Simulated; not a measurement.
## Electronic structure of Tm in real space

```yaml
crystal:
  lattice:
    - [3.56093, 0.00000, 0.00000]
    - [-1.78046, 3.08385, 0.00000]
    - [0.00000, 0.00000, 5.59139]
  atoms:
    - { symbol: Tm, position: [0.66667, 0.33333, 0.75000] }
    - { symbol: Tm, position: [0.33333, 0.66667, 0.25000] }
```

Space group P6₃/mmc; the SCF solution may not be the lowest one; no Hubbard U on the f states and no spin–orbit coupling; the program warned that a lower state may break the symmetry and an open shell was started evenly filled; spin-polarised.

All numbers below come from Kohn-Sham DFT of a periodic cell, PBEsol, built-in PAW.

The density is the valence pseudo-density of a PAW calculation; it isn't the true density close to the nuclei.

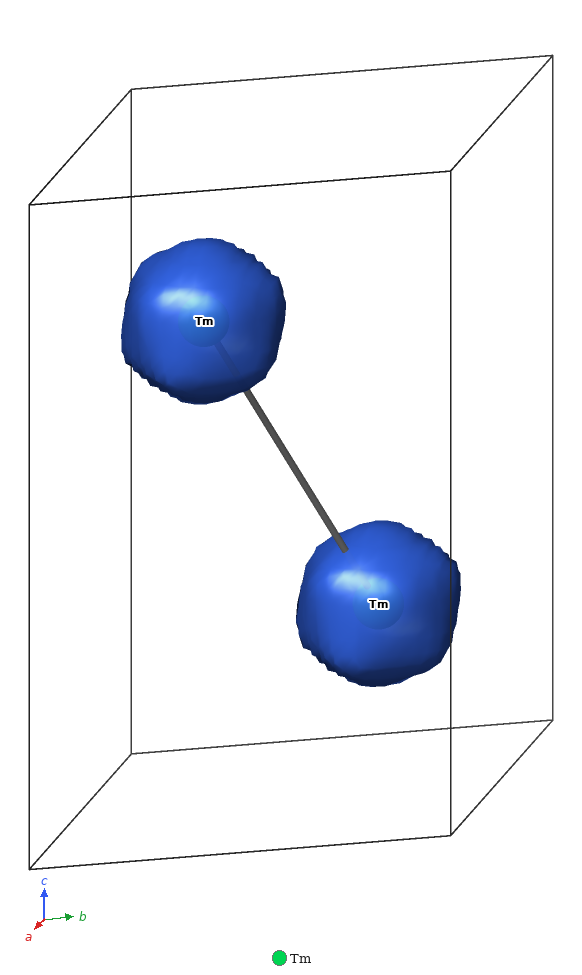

Figure 1. Isosurface of the spin density at +0.15 e/Å³ (blue), seen slightly off an axis. Sticks mark near contacts.

Which atoms carry the moments, and with what signs?

The largest spin moments sit on Tm: +1.2 μB (×2) in one cell of 2 atoms: parallel main moments (a ferromagnetic arrangement) in this solution. The cell of the calculation (2 atoms) carries 2.2 μB of net spin moment.

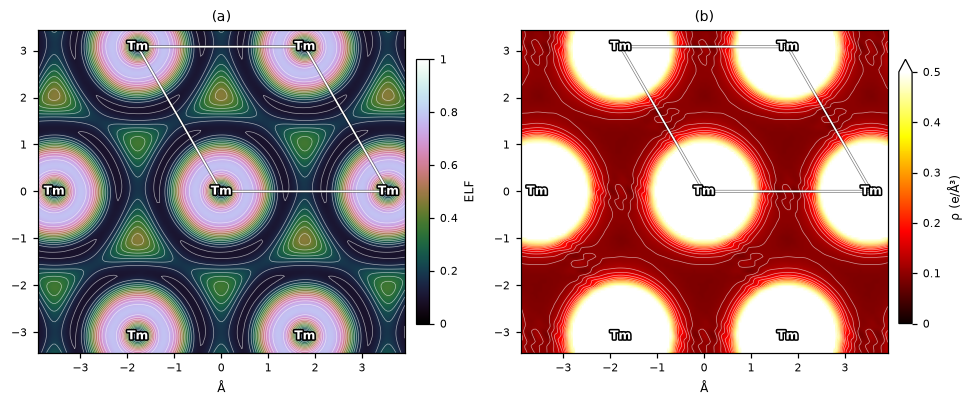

Figure 2. (a) ELF; (b) valence electron density on the (001) plane of the conventional cell.

What do the fields say about this system?

Atoms in the plane: Tm.
Tm–Tm (3.56 Å): ρ at the midpoint is about 0.12 e/Å³; the ELF is about 0.20 at the midpoint: no localised pair shows between them.
Between the atoms the lowest density in this plane is 0.08 e/Å³.
The features right at Tm lie inside the PAW spheres, where the map follows smoothed inner orbitals and isn't to be read closely.

Time and hardware: a run of the PBEsol single point behind this (2 atoms in its input) took 97 s (wall time) on one thread of Intel Xeon at 2.3 GHz, with a peak memory of 0.56 GiB. The command was `dft run input.yaml --threads 1 --pin off --max-ram 3584MiB --backend cpu --events-out ev --progress --plain --runs-dir out`. The host was shared, and the program was a development build.
